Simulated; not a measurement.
# LiW₁₄Se₂₈ (charge +1): geometry relaxation (part 1 of 3)

- system: LiW₁₄Se₂₈ (defect cell, 43 atoms in the cell, total charge +1)
- method: DFT PBE+D3(BJ), scalar-relativistic, plane waves, PAW, no spin polarisation

The structure derives from a Materials Project entry. It belongs to a series of runs on one base structure; here: Li interstitial, charge +1, atoms relaxed at the host's cell.

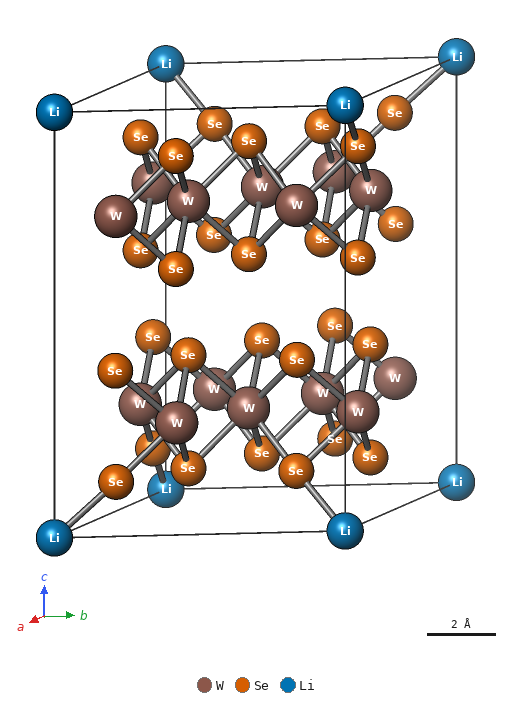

Fig. 1: The structure as given in the input (ball-and-stick view of the cell of the calculation, seen slightly off an axis). An atom can appear more than once, as a periodic image.

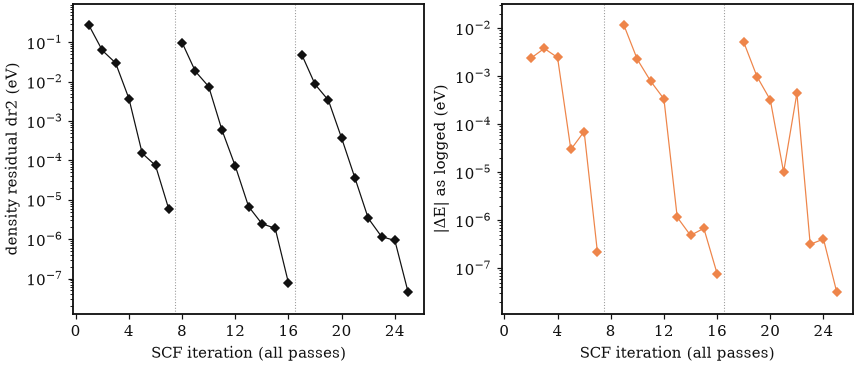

Fig. 2: Convergence of the self-consistent field: density residual dr2 and size of the energy change against the SCF iteration. The dotted lines part the SCF passes of the relaxation: geometry steps, rejected trials and re-solves on a re-selected basis. The passes take 7, 9 and 9 iterations.

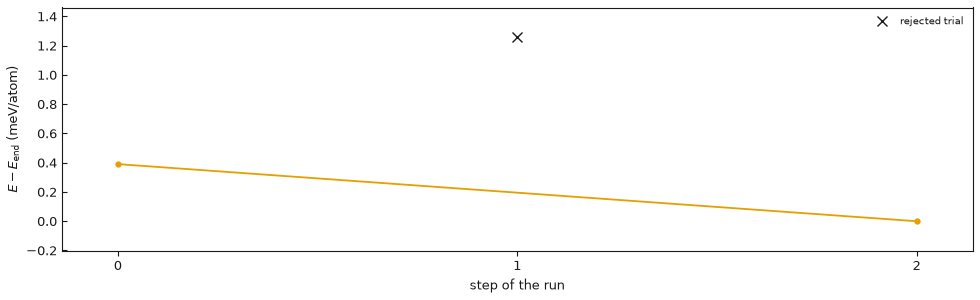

Fig. 3: Progress of the relaxation, step by step (the first geometry is step 0 here and step 1 in the log). Over 2 geometry steps the energy falls by 0.4 meV per atom. The largest force component goes from 0.17 to 0.0096 eV/Å. The line search rejected the trial step at point 1 (counted from 0) and went back. The largest moves, 0.014 Å, are those of W3, W4, W7, W9, W10 and W14. By element the largest moves are W 0.014 Å, Se 0.012 Å. Li stays in place. The lattice vectors keep their values. Among the contacts that change: W11–Se39 2.545 → 2.540 Å, W11–Se25 2.516 → 2.512 Å, W10–Se38 2.538 → 2.533 Å, W10–Se24 2.542 → 2.538 Å. (Atoms are counted from 1 in the order of the input.)

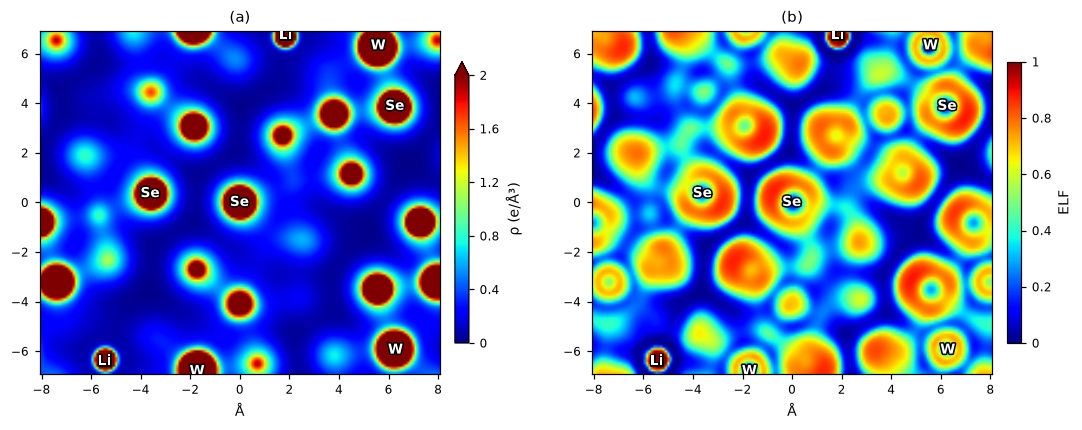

Fig. 4: (a) valence pseudo-density; (b) ELF on the (111) plane of the calculation cell. The section cuts through W, Se and Li sites. W–Se (2.53 Å): the density is about 0.55 e/Å³ at the midpoint; the ELF is about 0.55 at the midpoint. Away from the nuclei the density in this plane falls to 0.02 e/Å³ at its lowest. The strong features right at W and Li lie inside the PAW spheres (semicore, d or f shells) and say nothing about bonding. The plotted fields are those of the smooth pseudo-waves, so they aren't physical inside the PAW spheres.

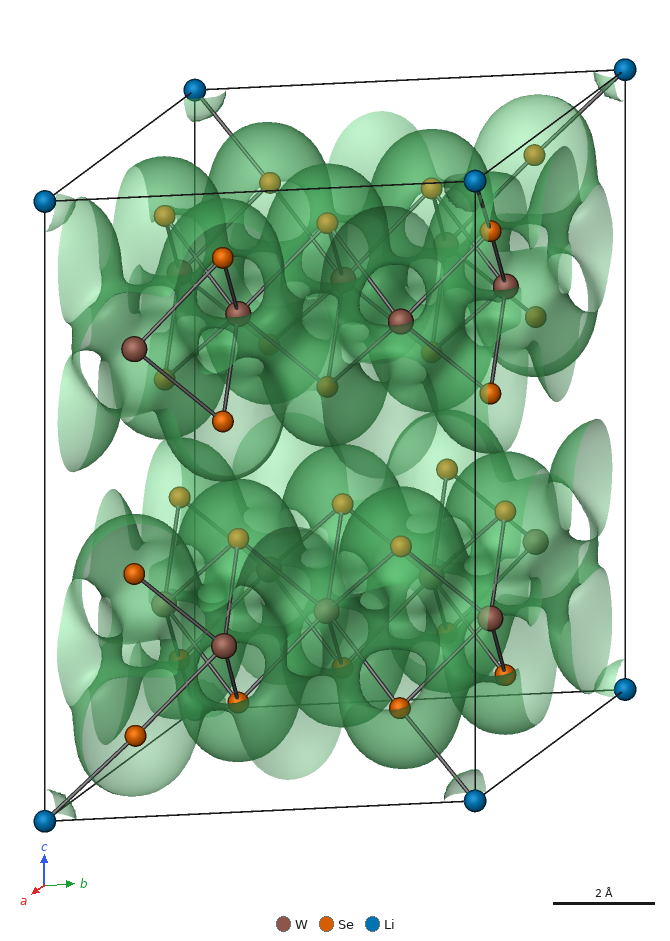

Fig. 5: Isosurface of the valence pseudo-density at 0.3 e/Å³ (green), seen slightly off an axis. Sticks mark near contacts. The outline is the calculation cell. At this value the density is joined into sheets; it holds about 90 % of the electrons treated as valence (semicore included). It is pinched off along the Li–Se (2.49 Å) contacts. On the grid the lowest density along these lines, outside the cores, is 0.14 e/Å³ (Li–Se, 2.49 Å) and 0.55 e/Å³ (W–Se, 2.51 Å).

The input and output of the run follow.

### Input file
```yaml
crystal:
  lattice:
    - [6.558081161, 5.6794648854, 0.0]
    - [1.6395202902, -8.5191973282, 0.0]
    - [0.0, 0.0, -12.7928249833]
  atoms:
    - { symbol: W, position: [0.5206457115, 0.9043506335, 0.7469058844] }
    - { symbol: W, position: [0.383704922, 0.4793542885, 0.7469058844] }
    - { symbol: W, position: [0.2409741752, 0.0485775894, 0.7467254383] }
    - { symbol: W, position: [0.8076034141, 0.7590258248, 0.7467254383] }
    - { symbol: W, position: [0.6666666667, 0.3333333333, 0.7475539041] }
    - { symbol: W, position: [0.0956493665, 0.616295078, 0.7469058844] }
    - { symbol: W, position: [0.9514224106, 0.1923965859, 0.7467254383] }
    - { symbol: W, position: [0.3333333333, 0.6666666667, 0.2524460959] }
    - { symbol: W, position: [0.1923965859, 0.2409741752, 0.2532745617] }
    - { symbol: W, position: [0.0485775894, 0.8076034141, 0.2532745617] }
    - { symbol: W, position: [0.616295078, 0.5206457115, 0.2530941156] }
    - { symbol: W, position: [0.4793542885, 0.0956493665, 0.2530941156] }
    - { symbol: W, position: [0.9043506335, 0.383704922, 0.2530941156] }
    - { symbol: W, position: [0.7590258248, 0.9514224106, 0.2532745617] }
    - { symbol: Se, position: [0.3333333333, 0.6666666667, 0.6142025201] }
    - { symbol: Se, position: [0.1907433435, 0.2388136803, 0.615777085] }
    - { symbol: Se, position: [0.0480703368, 0.8092566565, 0.615777085] }
    - { symbol: Se, position: [0.6190490325, 0.5230837554, 0.6145498947] }
    - { symbol: Se, position: [0.4769162446, 0.0959652772, 0.6145498947] }
    - { symbol: Se, position: [0.9040347228, 0.3809509675, 0.6145498947] }
    - { symbol: Se, position: [0.7611863197, 0.9519296632, 0.615777085] }
    - { symbol: Se, position: [0.5236735257, 0.9043507955, 0.1199244759] }
    - { symbol: Se, position: [0.3806772698, 0.4763264743, 0.1199244759] }
    - { symbol: Se, position: [0.242206591, 0.0486947893, 0.1229741567] }
    - { symbol: Se, position: [0.8064881984, 0.757793409, 0.1229741567] }
    - { symbol: Se, position: [0.6666666667, 0.3333333333, 0.1199251124] }
    - { symbol: Se, position: [0.0956492045, 0.6193227302, 0.1199244759] }
    - { symbol: Se, position: [0.9513052107, 0.1935118016, 0.1229741567] }
    - { symbol: Se, position: [0.3333333333, 0.6666666667, 0.8800748876] }
    - { symbol: Se, position: [0.1935118016, 0.242206591, 0.8770258433] }
    - { symbol: Se, position: [0.0486947893, 0.8064881984, 0.8770258433] }
    - { symbol: Se, position: [0.6193227302, 0.5236735257, 0.8800755241] }
    - { symbol: Se, position: [0.4763264743, 0.0956492045, 0.8800755241] }
    - { symbol: Se, position: [0.9043507955, 0.3806772698, 0.8800755241] }
    - { symbol: Se, position: [0.757793409, 0.9513052107, 0.8770258433] }
    - { symbol: Se, position: [0.5230837554, 0.9040347228, 0.3854501053] }
    - { symbol: Se, position: [0.3809509675, 0.4769162446, 0.3854501053] }
    - { symbol: Se, position: [0.2388136803, 0.0480703368, 0.384222915] }
    - { symbol: Se, position: [0.8092566565, 0.7611863197, 0.384222915] }
    - { symbol: Se, position: [0.6666666667, 0.3333333333, 0.3857974799] }
    - { symbol: Se, position: [0.0959652772, 0.6190490325, 0.3854501053] }
    - { symbol: Se, position: [0.9519296632, 0.1907433435, 0.384222915] }
    - { symbol: Li, position: [0.0, 0.0, 0.0] }
  host:
    lattice:
      - [3.2790405805, 0.0, 0.0]
      - [-1.6395202902, 2.8397324427, 0.0]
      - [0.0, 0.0, 12.7928249833]
    atoms:
      - { symbol: W, position: [0.6666666667, 0.3333333333, 0.2500159354] }
      - { symbol: W, position: [0.3333333333, 0.6666666667, 0.7499840646] }
      - { symbol: Se, position: [0.3333333333, 0.6666666667, 0.3816758324] }
      - { symbol: Se, position: [0.6666666667, 0.3333333333, 0.8816435266] }
      - { symbol: Se, position: [0.3333333333, 0.6666666667, 0.1183564734] }
      - { symbol: Se, position: [0.6666666667, 0.3333333333, 0.6183241676] }
total_charge: 1
basis:
  ecutwfc: 420
  xc_grid: 2
kpoints:
  mp_grid: { grid: [2, 2, 2], shift: [0.0, 0.0, 0.0] }
hamiltonian:
  xc: pbe
  dispersion: d3bj
scf:
  occupations: { method: gaussian, width: 0.01 }
output:
  forces: true
  stress: false
  eigenvalues: true
  charged_corrections:
    defect_position: [0.0, 0.0, 0.0]
    epsilon: [[15.7569, 0.0, 0.0], [0.0, 15.7569, 0.0], [0.0, 0.0, 8.2207]]
  write_density: true
  write_potential: true
  elf: true
  volumetric_format: npy
relax:
  adjacent_minimum: "off"
  f_tol: 0.025
  max_steps: 45
```

Command:
```bash
dft run input.yaml --threads 4 --pin off --max-ram 10240MiB --backend cpu --events-out ev --progress --plain --runs-dir out
```

### What the program printed
```
Engine: dft, x86_64-unknown-linux-gnu
Pseudopotentials: kind: paw
Pseudopotential: W, paw, valence charge 14, recommended cutoff 420 eV (normal), W.paw
Pseudopotential: Se, paw, valence charge 16, recommended cutoff 420 eV (normal), Se.paw
Pseudopotential: Li, paw, valence charge 3, recommended cutoff 420 eV (normal), Li.paw
Functional definition: PBE
  parameter kappa = 0.804
  parameter beta = 0.06672455060314922
  exchange = pbe_x(kappa = kappa, mu = beta*pi^2/3)
  correlation = pbe_c(beta = beta)
Crystal: 43 atoms, lattice volume = 833.851 Å³
Basis set: ecut = 420 eV, 16321 PW (Γ), exchange–correlation on 120×120×180 points (8 copies of the dense FFT grid, shifted against one another)
Bands: 388, of which v1, the nominal top of the filled ones, is band 323 counted from 1 (322 counted from 0)
Symmetry: 6 space group operations
Space group: P-3 (ITA 147), of the structure as read, at distance tolerance 9.4e-5 Å
k-points: 4 of 8
Non-local potential: W, projectors of the file, l = 0: 3, l = 1: 2, l = 2: 2, l = 3: 1
Non-local potential: Se, projectors of the file, l = 0: 2, l = 1: 2, l = 2: 3, l = 3: 1
Non-local potential: Li, projectors of the file, l = 0: 3, l = 1: 2, l = 2: 1
PAW form: soft (Blöchl's): semilocal exchange-correlation on the pseudo side does not see the compensation charge
PAW one-centre angular grid: W, 590 points (default); XC on 64 Gauss nodes
PAW one-centre angular grid: Se, 590 points (default); XC on 64 Gauss nodes
PAW one-centre angular grid: Li, 110 points (default); XC on 64 Gauss nodes
Initial density: superposition of atomic densities (neutral atoms scaled as one to the charged cell's electrons: chi_scale 0, normalization atom), corrected by the library's trained network
Initial wavefunctions: pseudopotential atomic-orbital guess
Functional: x = pbe(κ = 0.804, μ = 0.2195149727645171), c = pbe(β = 0.06672455060314922)
SCF iter   1: F=—  HF=-298783.473775 eV  |F-HF|=—  |Δ(HF+E_count)|=         —  Δρ=6.18e-3  dr2=2.68e-1  ethr=1.77e-3  ⟨swp⟩=6.0  Hψ=5872  notcnv=0  defer=15
preconditioner: auto → Resta (q_TF=auto, 2.615 Å⁻¹)  ε∞=6.5  [insulator: Δε(μ)=1.109 eV  Ē_g=8.735 eV  σ=0.010 eV  W_gap=1.00  n_scr=262 (ndim 8)  ℏωp=20.4 eV  f_vac=0.030  D(μ)=0.00/eV (n_scr^D=0)  ε∞_Penn≈6.5]
SCF iter   2: F=—  HF=-298783.471396 eV  |F-HF|=—  |Δ(HF+E_count)|=   2.38e-3  Δρ=3.51e-3  dr2=6.24e-2  ethr=4.15e-5  ⟨swp⟩=2.0  Hψ=2019  notcnv=0  defer=226
SCF iter   3: F=—  HF=-298783.475183 eV  |F-HF|=—  |Δ(HF+E_count)|=   3.79e-3  Δρ=1.33e-3  dr2=2.99e-2  ethr=9.67e-6  ⟨swp⟩=2.2  Hψ=1866  notcnv=0  defer=226
SCF iter   4: F=—  HF=-298783.472728 eV  |F-HF|=—  |Δ(HF+E_count)|=   2.46e-3  Δρ=3.90e-4  dr2=3.74e-3  ethr=4.63e-6  ⟨swp⟩=2.0  Hψ=1752  notcnv=0  defer=226
SCF iter   5: F=—  HF=-298783.472757 eV  |F-HF|=—  |Δ(HF+E_count)|=   2.98e-5  Δρ=1.22e-4  dr2=1.52e-4  ethr=5.80e-7  ⟨swp⟩=2.0  Hψ=1616  notcnv=0  defer=226
SCF iter   6: F=—  HF=-298783.472828 eV  |F-HF|=—  |Δ(HF+E_count)|=   7.06e-5  Δρ=5.59e-5  dr2=7.47e-5  ethr=2.35e-8  ⟨swp⟩=2.0  Hψ=2562  notcnv=0  defer=226
SCF iter   7: F=-298783.472830 eV  HF=-298783.472828 eV  |F-HF|=2.68e-6  |Δ(HF+E_count)|=   2.16e-7  Δρ=2.04e-5  dr2=5.80e-6  ethr=2.42e-9  ⟨swp⟩=13.0  Hψ=13825  notcnv=0
SCF 1 converged in 7 iterations: F = -298783.472830 eV  dr2 = 5.80e-6
  greatest PAW one-centre occupation: 1.000 electrons in one spin orbital (limit 2), on the Se atom at site 29 (counted from 0), in its partial waves of l = 2
relax step   1: F+E_penalty+E_count = -298783.47283047 eV  Δ(F+E_penalty+E_count) = +0.000e0 eV  max|allowed force component| = 1.700e-1 eV/Å  Δτ_max = 0.0000 Å  (7 SCF iters, dr2 threshold 1.56e-5 eV, accepted)
Initial density: handed on by an earlier stage of this run
Initial wavefunctions: those handed on with the density
iter 1 solved again at ethr=1.50e-5 eV; its pass at ethr=3.10e-3 eV (dr2=9.69e-2 eV) is discarded
SCF iter   1: F=—  HF=-298783.449504 eV  |F-HF|=—  |Δ(HF+E_count)|=         —  Δρ=2.78e-3  dr2=9.84e-2  ethr=1.50e-5  ⟨swp⟩=2.0  Hψ=4484  notcnv=0  defer=224
preconditioner: auto → Resta (q_TF=auto, 2.615 Å⁻¹)  ε∞=6.4  [insulator: Δε(μ)=1.104 eV  Ē_g=8.783 eV  σ=0.010 eV  W_gap=1.00  n_scr=262 (ndim 8)  ℏωp=20.4 eV  f_vac=0.033  D(μ)=0.00/eV (n_scr^D=0)  ε∞_Penn≈6.4]
SCF iter   2: F=—  HF=-298783.438145 eV  |F-HF|=—  |Δ(HF+E_count)|=   1.14e-2  Δρ=1.53e-3  dr2=1.83e-2  ethr=1.50e-5  ⟨swp⟩=3.0  Hψ=1769  notcnv=0  defer=224
SCF iter   3: F=—  HF=-298783.435909 eV  |F-HF|=—  |Δ(HF+E_count)|=   2.24e-3  Δρ=8.05e-4  dr2=7.53e-3  ethr=2.84e-6  ⟨swp⟩=2.2  Hψ=1757  notcnv=0  defer=224
SCF iter   4: F=—  HF=-298783.435119 eV  |F-HF|=—  |Δ(HF+E_count)|=   7.90e-4  Δρ=1.97e-4  dr2=5.91e-4  ethr=1.16e-6  ⟨swp⟩=2.0  Hψ=1756  notcnv=0  defer=224
SCF iter   5: F=—  HF=-298783.435456 eV  |F-HF|=—  |Δ(HF+E_count)|=   3.37e-4  Δρ=7.87e-5  dr2=7.17e-5  ethr=9.15e-8  ⟨swp⟩=2.0  Hψ=1650  notcnv=0  defer=224
SCF iter   6: F=—  HF=-298783.435457 eV  |F-HF|=—  |Δ(HF+E_count)|=   1.16e-6  Δρ=2.20e-5  dr2=6.75e-6  ethr=1.11e-8  ⟨swp⟩=2.0  Hψ=2428  notcnv=0  defer=224
SCF iter   7: F=—  HF=-298783.435457 eV  |F-HF|=—  |Δ(HF+E_count)|=   4.84e-7  Δρ=1.17e-5  dr2=2.48e-6  ethr=2.80e-10  ⟨swp⟩=15.5  Hψ=15271  notcnv=0
SCF iter   8: F=—  HF=-298783.435458 eV  |F-HF|=—  |Δ(HF+E_count)|=   6.81e-7  Δρ=8.49e-6  dr2=1.89e-6  ethr=2.80e-10  ⟨swp⟩=10.0  Hψ=12388  notcnv=0
SCF iter   9: F=-298783.435458 eV  HF=-298783.435458 eV  |F-HF|=1.22e-8  |Δ(HF+E_count)|=   7.74e-8  Δρ=2.22e-6  dr2=7.72e-8  ethr=2.80e-10  ⟨swp⟩=9.2  Hψ=10508  notcnv=0
SCF 2 converged in 9 iterations: F = -298783.435458 eV  dr2 = 7.72e-8
  greatest PAW one-centre occupation: 1.000 electrons in one spin orbital (limit 2), on the Se atom at site 27 (counted from 0), in its partial waves of l = 2
relax step   2: F+E_penalty+E_count = -298783.43545789 eV  Δ(F+E_penalty+E_count) = +3.737e-2 eV  max|allowed force component| = 2.968e-1 eV/Å  Δτ_max = 0.0431 Å  (9 SCF iters, dr2 threshold 1.81e-6 eV, rejected (line search))
```

Timing: the PBE+D3(BJ) relaxation behind this (43 atoms in its input) took 1.7 min of wall time on 4 threads of AMD EPYC 7B13 (Zen 3), with a peak memory of 5.4 GiB. The machine was shared, so the time is rough. The program was a development build.
